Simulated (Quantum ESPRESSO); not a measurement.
**Run report: SiC, geometry relaxation (part 1 of 4)**

- system: SiC (P6₃mc, 4 atoms in the cell)
- method: Kohn-Sham DFT of a periodic cell, TASK, SG15 PBE 1.2, no spin polarisation (Quantum ESPRESSO 7.5)

The structure derives from an entry of the Crystallography Open Database.

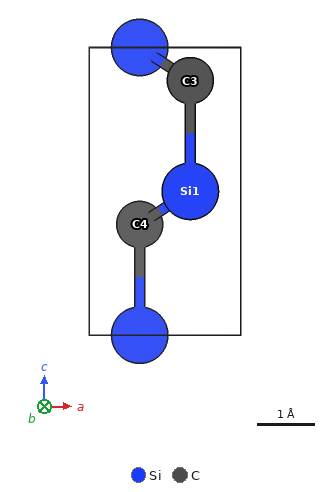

**Figure 1.** The structure as given in the input (ball-and-stick view of the cell of the calculation, along the b axis; atoms are numbered from 1 in the order of the input). Near neighbours in the crystal (not all of them lie inside the picture): Si has 4 C at 1.87 to 1.94 Å; C has 4 Si at 1.87 to 1.94 Å.

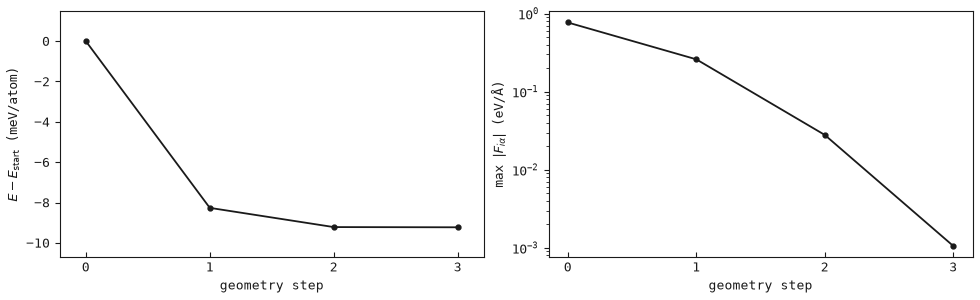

**Figure 2.** Progress of the relaxation, step by step (steps are counted from 0).

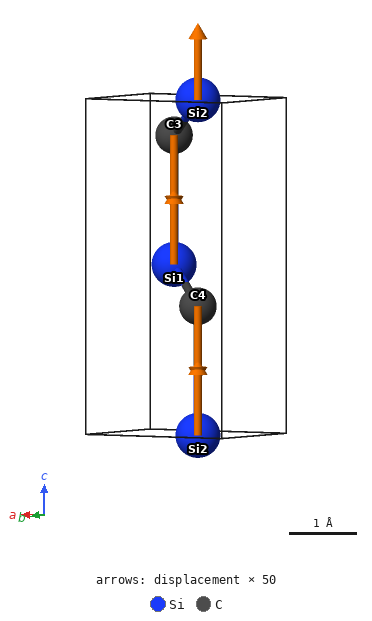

**Figure 3.** The starting structure with the displacements as orange arrows, magnified 50 times (ball-and-stick view of the cell of the calculation, seen at an oblique angle). Over 3 geometry steps the energy falls by 9.2 meV per atom. Largest force component: 0.77 eV/Å at the start, 0.0011 eV/Å at the end. The largest moves, 0.023 Å, are those of Si1, Si2, C3 and C4. Largest moves by element: C 0.023 Å, Si 0.023 Å. The cell stays as it was. Among the contacts that change: Si1–C3 1.943 → 1.897 Å, Si1–C4 1.868 → 1.883 Å. The space group stays P6_3mc (No. 186). (Atoms are counted from 1 in the order of the input.)

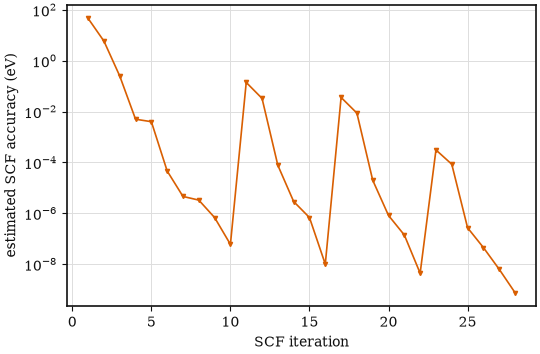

**Figure 4.** Convergence of the self-consistent field: estimated SCF accuracy against the iteration. The field takes 28 iterations in all.

The input that produced these results follows, with the program's output.

**Input file**
```
&CONTROL
  calculation = 'relax'
  prefix = 'pwscf'
  outdir = './tmp'
  pseudo_dir = './pseudo'
  tprnfor = .true.
  disk_io = 'low'
  nstep = 40
  forc_conv_thr = 0.0004
  etot_conv_thr = 1d-05
/
&SYSTEM
  ibrav = 0
  nat = 4
  ntyp = 2
  ecutwfc = 70
  nbnd = 14
  input_dft = 'XC-000I-012L-000I-000I-707L-000I'
  occupations = 'smearing'
  smearing = 'fd'
  degauss = 0.00183747
/
&ELECTRONS
  conv_thr = 1d-08
  electron_maxstep = 120
  mixing_beta = 0.5
/
&IONS
  ion_dynamics = 'bfgs'
/
ATOMIC_SPECIES
Si    28.0850 Si_ONCV_PBE-1.2.upf
C     12.0110 C_ONCV_PBE-1.2.upf
CELL_PARAMETERS angstrom
   3.0760000000    0.0000000000    0.0000000000
  -1.5380000000    2.6638941420    0.0000000000
   0.0000000000    0.0000000000    5.0480000000
ATOMIC_POSITIONS crystal
Si     0.6666666667    0.3333333333    0.5000000000
Si     0.3333333333    0.6666666667    0.0000000000
C      0.6666666667    0.3333333333    0.8850000000
C      0.3333333333    0.6666666667    0.3850000000
K_POINTS automatic
10 10 5 0 0 0
```

Launched with:
```bash
OMP_NUM_THREADS=1 pw.x -in pw.in > pw.out
```

**What the program printed**
```
This program is part of the open-source Quantum ESPRESSO suite
     for quantum simulation of materials; please cite
         "P. Giannozzi et al., J. Phys.:Condens. Matter 21 395502 (2009);
         "P. Giannozzi et al., J. Phys.:Condens. Matter 29 465901 (2017);
         "P. Giannozzi et al., J. Chem. Phys. 152 154105 (2020);
          URL
     in publications or presentations arising from this work. More details at

     Message from routine matching_shortIDs:
     WARNING: an MGGA functional of one kind has been read together with a non-MGGA one of the other kind. This is not a standard choice and has not been tested outside PW.

     IMPORTANT: XC functional enforced from input :
     Exchange-correlation= XC-000I-012L-000I-000I-707L-000I
                           (   0  12   0   0   0 707   0)
     Any further DFT definition will be discarded
     Please, verify this is what you really want

     Message from routine setup:
     using ibrav=0 with symmetry is DISCOURAGED, use correct ibrav instead

     G-vector sticks info
     --------------------
     sticks:   dense  smooth     PW     G-vecs:    dense   smooth      PW
     Sum         649     649    199                22119    22119    3525

     Using Slab Decomposition

     bravais-lattice index     =            0
     lattice parameter (alat)  =       5.8128  a.u.
     unit-cell volume          =     279.1382 (a.u.)^3
     number of atoms/cell      =            4
     number of atomic types    =            2
     number of electrons       =        16.00
     number of Kohn-Sham states=           14
     kinetic-energy cutoff     =      70.0000  Ry
     charge density cutoff     =     280.0000  Ry
     scf convergence threshold =      1.0E-08
     mixing beta               =       0.5000
     number of iterations used =            8  plain     mixing
     energy convergence thresh.=      1.0E-05
     force convergence thresh. =      4.0E-04
     Exchange-correlation= XC-000I-012L-000I-000I-707L-000I
                           (   0  12   0   0   0 707   0)
     nstep                     =           40

     celldm(1)=   5.812798  celldm(2)=   0.000000  celldm(3)=   0.000000
     celldm(4)=   0.000000  celldm(5)=   0.000000  celldm(6)=   0.000000

     crystal axes: (cart. coord. in units of alat)
               a(1) = (   1.000000   0.000000   0.000000 )
               a(2) = (  -0.500000   0.866025   0.000000 )
               a(3) = (   0.000000   0.000000   1.641092 )

     reciprocal axes: (cart. coord. in units 2 pi/alat)
               b(1) = (  1.000000  0.577350 -0.000000 )
               b(2) = (  0.000000  1.154701  0.000000 )
               b(3) = (  0.000000 -0.000000  0.609350 )

     PseudoPot. # 1 for Si read from file:
     Si_ONCV_PBE-1.2.upf
     Pseudo is Norm-conserving, Zval =  4.0
     Generated using ONCVPSP code by D. R. Hamann
     Using radial grid of  602 points,  4 beta functions with:
                l(1) =   0
                l(2) =   0
                l(3) =   1
                l(4) =   1

     PseudoPot. # 2 for C  read from file:
     C_ONCV_PBE-1.2.upf
     Pseudo is Norm-conserving, Zval =  4.0
     Generated using ONCVPSP code by D. R. Hamann
     Using radial grid of  602 points,  4 beta functions with:
                l(1) =   0
                l(2) =   0
                l(3) =   1
                l(4) =   1

     atomic species   valence    mass     pseudopotential
     Si                4.00    28.08500     Si( 1.00)
     C                 4.00    12.01100     C ( 1.00)

     12 Sym. Ops. (no inversion) found ( 6 have fractional translation)

   Cartesian axes

     site n.     atom                  positions (alat units)
         1        Si     tau(   1) = (   0.5000000   0.2886751   0.8205462  )
         2        Si     tau(   2) = (  -0.0000000   0.5773503   0.0000000  )
         3        C      tau(   3) = (   0.5000000   0.2886751   1.4523667  )
         4        C      tau(   4) = (  -0.0000000   0.5773503   0.6318205  )

     number of k points=    42  Fermi-Dirac smearing, width (Ry)=  0.0018
                       cart. coord. in units 2pi/alat
        k(    1) = (   0.0000000   0.0000000   0.0000000), wk =   0.0040000
        k(    2) = (   0.0000000   0.0000000   0.1218700), wk =   0.0080000
        k(    3) = (   0.0000000   0.0000000   0.2437401), wk =   0.0080000
        k(    4) = (   0.0000000   0.1154701   0.0000000), wk =   0.0240000
        k(    5) = (   0.0000000   0.1154701   0.1218700), wk =   0.0480000
        k(    6) = (   0.0000000   0.1154701   0.2437401), wk =   0.0480000
        k(    7) = (   0.0000000   0.2309401   0.0000000), wk =   0.0240000
        k(    8) = (   0.0000000   0.2309401   0.1218700), wk =   0.0480000
        k(    9) = (   0.0000000   0.2309401   0.2437401), wk =   0.0480000
        k(   10) = (   0.0000000   0.3464102   0.0000000), wk =   0.0240000
        k(   11) = (   0.0000000   0.3464102   0.1218700), wk =   0.0480000
        k(   12) = (   0.0000000   0.3464102   0.2437401), wk =   0.0480000
        k(   13) = (   0.0000000   0.4618802   0.0000000), wk =   0.0240000
        k(   14) = (   0.0000000   0.4618802   0.1218700), wk =   0.0480000
        k(   15) = (   0.0000000   0.4618802   0.2437401), wk =   0.0480000
        k(   16) = (   0.0000000  -0.5773503   0.0000000), wk =   0.0120000
        k(   17) = (   0.0000000  -0.5773503   0.1218700), wk =   0.0240000
        k(   18) = (   0.0000000  -0.5773503   0.2437401), wk =   0.0240000
        k(   19) = (   0.1000000   0.1732051   0.0000000), wk =   0.0240000
        k(   20) = (   0.1000000   0.1732051   0.1218700), wk =   0.0480000
        k(   21) = (   0.1000000   0.1732051   0.2437401), wk =   0.0480000
        k(   22) = (   0.1000000   0.2886751   0.0000000), wk =   0.0480000
        k(   23) = (   0.1000000   0.2886751   0.1218700), wk =   0.0960000
        k(   24) = (   0.1000000   0.2886751   0.2437401), wk =   0.0960000
        k(   25) = (   0.1000000   0.4041452   0.0000000), wk =   0.0480000
        k(   26) = (   0.1000000   0.4041452   0.1218700), wk =   0.0960000
        k(   27) = (   0.1000000   0.4041452   0.2437401), wk =   0.0960000
        k(   28) = (   0.1000000   0.5196152   0.0000000), wk =   0.0480000
        k(   29) = (   0.1000000   0.5196152   0.1218700), wk =   0.0960000
        k(   30) = (   0.1000000   0.5196152   0.2437401), wk =   0.0960000
        k(   31) = (   0.2000000   0.3464102   0.0000000), wk =   0.0240000
        k(   32) = (   0.2000000   0.3464102   0.1218700), wk =   0.0480000
        k(   33) = (   0.2000000   0.3464102   0.2437401), wk =   0.0480000
        k(   34) = (   0.2000000   0.4618802   0.0000000), wk =   0.0480000
        k(   35) = (   0.2000000   0.4618802   0.1218700), wk =   0.0960000
        k(   36) = (   0.2000000   0.4618802   0.2437401), wk =   0.0960000
        k(   37) = (   0.2000000   0.5773503   0.0000000), wk =   0.0240000
        k(   38) = (   0.2000000   0.5773503   0.1218700), wk =   0.0480000
        k(   39) = (   0.2000000   0.5773503   0.2437401), wk =   0.0480000
        k(   40) = (   0.3000000   0.5196152   0.0000000), wk =   0.0240000
        k(   41) = (   0.3000000   0.5196152   0.1218700), wk =   0.0480000
        k(   42) = (   0.3000000   0.5196152   0.2437401), wk =   0.0480000

     Dense  grid:    22119 G-vectors     FFT dimensions: (  32,  32,  54)

     WARNING: libxc functional with ID   12 depends
      on external parameters: check the user_guide of
      QE if you need to modify them or to check their
      default values.

     WARNING: libxc functional with ID  707 depends
      on external parameters: check the user_guide of
      QE if you need to modify them or to check their
      default values.

     Initial potential from superposition of free atoms

     starting charge      15.8936, renormalised to      16.0000
     Starting wfcs are random

     Self-consistent Calculation

     iteration #  1     ecut=    70.00 Ry     beta= 0.50
     Davidson diagonalization with overlap
     ethr =  1.00E-02,  avg # of iterations =  9.8

     total energy              =     -38.57165131 Ry
     estimated scf accuracy    <       3.37532888 Ry

     iteration #  2     ecut=    70.00 Ry     beta= 0.50
     Davidson diagonalization with overlap
     ethr =  1.00E-02,  avg # of iterations =  1.0

     total energy              =     -38.70066414 Ry
     estimated scf accuracy    <       0.43027846 Ry

     iteration #  3     ecut=    70.00 Ry     beta= 0.50
     Davidson diagonalization with overlap
     ethr =  2.69E-03,  avg # of iterations =  1.0

     total energy              =     -38.71579748 Ry
     estimated scf accuracy    <       0.01855744 Ry

     iteration #  4     ecut=    70.00 Ry     beta= 0.50
     Davidson diagonalization with overlap
     ethr =  1.16E-04,  avg # of iterations =  4.6

     total energy              =     -38.71810575 Ry
     estimated scf accuracy    <       0.00037078 Ry

     iteration #  5     ecut=    70.00 Ry     beta= 0.50
     Davidson diagonalization with overlap
     c_bands:  1 eigenvalues not converged
     c_bands:  1 eigenvalues not converged
     ethr =  2.32E-06,  avg # of iterations =  7.7

     total energy              =     -38.71840252 Ry
     estimated scf accuracy    <       0.00029160 Ry

     iteration #  6     ecut=    70.00 Ry     beta= 0.50
     Davidson diagonalization with overlap
     ethr =  1.82E-06,  avg # of iterations =  1.1

     total energy              =     -38.71843239 Ry
     estimated scf accuracy    <       0.00000339 Ry

     iteration #  7     ecut=    70.00 Ry     beta= 0.50
     Davidson diagonalization with overlap
     ethr =  2.12E-08,  avg # of iterations =  3.0

     total energy              =     -38.71843692 Ry
     estimated scf accuracy    <       0.00000034 Ry

     iteration #  8     ecut=    70.00 Ry     beta= 0.50
     Davidson diagonalization with overlap
     ethr =  2.14E-09,  avg # of iterations =  2.7

     total energy              =     -38.71843722 Ry
     estimated scf accuracy    <       0.00000024 Ry

     iteration #  9     ecut=    70.00 Ry     beta= 0.50
     Davidson diagonalization with overlap
     ethr =  1.48E-09,  avg # of iterations =  2.0

     total energy              =     -38.71843727 Ry
     estimated scf accuracy    <       0.00000005 Ry

     iteration # 10     ecut=    70.00 Ry     beta= 0.50
     Davidson diagonalization with overlap
     ethr =  3.03E-10,  avg # of iterations =  1.1

     End of self-consistent calculation

          k = 0.0000 0.0000 0.0000 (  2779 PWs)   bands (ev):

    -8.1312  -4.3927   0.0338   7.8784   7.8784   9.3331   9.3331   9.6525
    14.9735  16.3644  17.1246  17.1246  18.2082  19.5532

          k = 0.0000 0.0000 0.1219 (  2755 PWs)   bands (ev):

    -7.9176  -5.0987   1.1000   7.9990   7.9990   8.4236   9.1728   9.1728
    15.1761  17.2010  17.2010  17.2816  17.8038  19.1093

          k = 0.0000 0.0000 0.2437 (  2798 PWs)   bands (ev):

    -7.2885  -6.2927   3.3424   5.9536   8.3304   8.3304   8.7768   8.7768
    15.7662  16.6655  17.5517  17.5517  18.2538  18.2538

          k = 0.0000 0.1155 0.0000 (  2769 PWs)   bands (ev):

    -7.9406  -4.2314   0.2084   6.8416   7.5548   8.5966   9.2132   9.5093
    15.5367  16.6244  17.0206  17.5514  18.4185  19.4080

          k = 0.0000 0.1155 0.1219 (  2767 PWs)   bands (ev):

    -7.7279  -4.9277   1.2527   6.9936   7.6867   7.9979   8.8316   9.0204
    15.6599  16.7041  17.6644  17.8026  17.9671  18.9041

          k = 0.0000 0.1155 0.2437 (  2773 PWs)   bands (ev):

    -7.1016  -6.1115   3.4383   5.9178   7.4348   8.0532   8.0684   8.5580
    16.1061  16.7796  17.4063  18.0112  18.0832  18.8266

          k = 0.0000 0.2309 0.0000 (  2765 PWs)   bands (ev):

    -7.3773  -3.7719   0.7045   4.7728   6.8813   6.9176   8.8503   9.0196
    14.9220  17.1506  17.3085  18.3451  18.3465  20.0544

          k = 0.0000 0.2309 0.1219 (  2765 PWs)   bands (ev):

    -7.1675  -4.4334   1.6476   5.0067   6.3993   7.0297   8.5890   8.6052
    14.8367  16.6942  17.2482  18.6315  18.8168  19.8630

          k = 0.0000 0.2309 0.2437 (  2763 PWs)   bands (ev):

    -6.5511  -5.5808   3.5051   5.1775   5.8081   7.1972   7.4475   8.0393
    15.0942  15.9906  17.7234  18.7768  19.3417  20.1325

          k = 0.0000 0.3464 0.0000 (  2770 PWs)   bands (ev):

    -6.4747  -3.1282   1.2827   2.9063   4.9975   6.2346   8.0912   8.4065
    13.9486  15.8965  17.4913  18.3962  19.0630  20.9007

          k = 0.0000 0.3464 0.1219 (  2757 PWs)   bands (ev):

    -6.2715  -3.7001   1.6922   3.5622   4.4535   6.3933   8.1254   8.1567
    13.9303  15.2819  16.9976  18.9621  19.3816  20.7801

          k = 0.0000 0.3464 0.2437 (  2746 PWs)   bands (ev):

    -5.6773  -4.7547   2.4388   3.3739   5.3550   6.8436   7.2528   7.4911
    14.0703  15.0015  16.5772  18.1942  20.3276  21.6877

          k = 0.0000 0.4619 0.0000 (  2756 PWs)   bands (ev):

    -5.3413  -2.7255   0.8015   2.9184   3.3171   5.7980   6.8738   8.0728
    13.2739  15.0874  17.3919  18.0871  19.7435  21.4810

          k = 0.0000 0.4619 0.1219 (  2761 PWs)   bands (ev):

    -5.1532  -3.0473   0.5943   2.5890   4.0437   5.9619   7.3764   7.7729
    13.4277  14.2645  17.0656  18.7638  18.7834  20.9024

          k = 0.0000 0.4619 0.2437 (  2769 PWs)   bands (ev):

    -4.6132  -3.8212   0.8029   1.5698   5.8942   6.4283   7.1038   7.3883
    13.4813  14.1997  15.7665  16.8687  20.4992  22.3302

          k = 0.0000-0.5774 0.0000 (  2758 PWs)   bands (ev):

    -4.5589  -2.9591   0.6861   2.2793   3.6108   5.6458   6.1222   7.9517
    13.0346  14.8408  17.2986  17.9498  20.7154  21.0200

          k = 0.0000-0.5774 0.1219 (  2770 PWs)   bands (ev):

    -4.3929  -3.0280   0.2532   1.6470   4.5584   5.8112   6.8187   7.6460
    13.2770  13.9188  17.2882  18.3614  18.6512  20.6969

          k = 0.0000-0.5774 0.2437 (  2762 PWs)   bands (ev):

    -3.9386  -3.3738   0.0629   0.6449   6.2625   6.2825   6.9663   7.3619
    13.3485  13.7974  15.8430  15.9949  20.4705  22.3543

          k = 0.1000 0.1732 0.0000 (  2749 PWs)   bands (ev):

    -7.5634  -3.9203   0.5456   5.5201   6.6430   7.7414   8.7780   9.2096
    16.1216  16.4115  17.1064  18.1132  18.6162  19.2982

          k = 0.1000 0.1732 0.1219 (  2755 PWs)   bands (ev):

    -7.3526  -4.5945   1.5317   5.7212   6.6371   7.3240   8.5406   8.7187
    16.0181  16.2053  17.5918  18.1341  18.6069  19.0661

          k = 0.1000 0.1732 0.2437 (  2763 PWs)   bands (ev):

    -6.7327  -5.7552   3.5432   5.5611   6.3277   7.1995   7.6459   8.0001
    16.1117  16.3674  17.6735  17.8145  19.0325  19.3898

          k = 0.1000 0.2887 0.0000 (  2758 PWs)   bands (ev):

    -6.8282  -3.3588   1.1332   3.7261   5.3862   6.4208   8.1513   8.5337
    15.2929  16.5081  17.5575  18.0325  18.4970  20.0744

          k = 0.1000 0.2887 0.1219 (  2760 PWs)   bands (ev):

    -6.6221  -3.9740   1.8683   4.1124   5.1435   6.2492   7.8363   8.4690
    15.1016  16.4026  16.8216  18.5986  18.9426  20.2303

          k = 0.1000 0.2887 0.2437 (  2753 PWs)   bands (ev):

    -6.0178  -5.0730   3.1096   4.2105   5.4229   6.4942   7.1259   7.4582
    15.1530  15.9272  17.3521  18.5530  19.4726  19.7825

          k = 0.1000 0.4041 0.0000 (  2755 PWs)   bands (ev):

    -5.7936  -2.7790   1.2459   2.7977   3.9977   5.3642   7.4584   7.6373
    14.5352  15.2660  17.9392  18.0317  19.5270  21.3141

          k = 0.1000 0.4041 0.1219 (  2758 PWs)   bands (ev):

    -5.5978  -3.2360   1.2204   3.3554   3.8747   5.4637   7.2504   7.8768
    14.4142  15.2022  17.0018  18.2136  19.7351  20.8255

          k = 0.1000 0.4041 0.2437 (  2764 PWs)   bands (ev):

    -5.0297  -4.1669   1.6174   2.4379   5.4678   6.0737   6.5441   7.5770
    14.3139  15.2307  16.3750  17.7902  19.6394  21.0742

          k = 0.1000 0.5196 0.0000 (  2762 PWs)   bands (ev):

    -4.6877  -2.7974   0.8097   2.6030   3.5337   4.9608   6.3260   7.3525
    14.1650  14.5801  17.6525  18.3671  20.5720  21.3583

          k = 0.1000 0.5196 0.1219 (  2759 PWs)   bands (ev):

    -4.5156  -2.9302   0.4342   1.9938   4.3467   5.2629   6.7959   7.1972
    14.1526  14.4569  17.5578  17.8985  18.7286  21.6535

          k = 0.1000 0.5196 0.2437 (  2766 PWs)   bands (ev):

    -4.0369  -3.4022   0.3589   0.9929   5.3135   6.1136   6.5540   7.5892
    13.8447  14.7278  16.0178  16.7809  19.3816  21.6714

          k = 0.2000 0.3464 0.0000 (  2768 PWs)   bands (ev):

    -5.9522  -2.8237   1.5024   3.1184   3.8550   5.2979   7.0388   7.7266
    15.0124  16.8619  17.8586  17.8810  18.9792  20.4624

          k = 0.2000 0.3464 0.1219 (  2754 PWs)   bands (ev):

    -5.7542  -3.3220   1.6394   3.7076   3.9731   4.9756   6.6785   8.0585
    15.4452  15.9545  17.2108  18.1374  19.8592  20.1703

          k = 0.2000 0.3464 0.2437 (  2763 PWs)   bands (ev):
```

A run of the TASK relaxation behind this (4 atoms in its input) needed 1.7 min of wall time on one thread of Intel Xeon Platinum 8375C (Ice Lake). The host was shared with other jobs, which can slow a run.
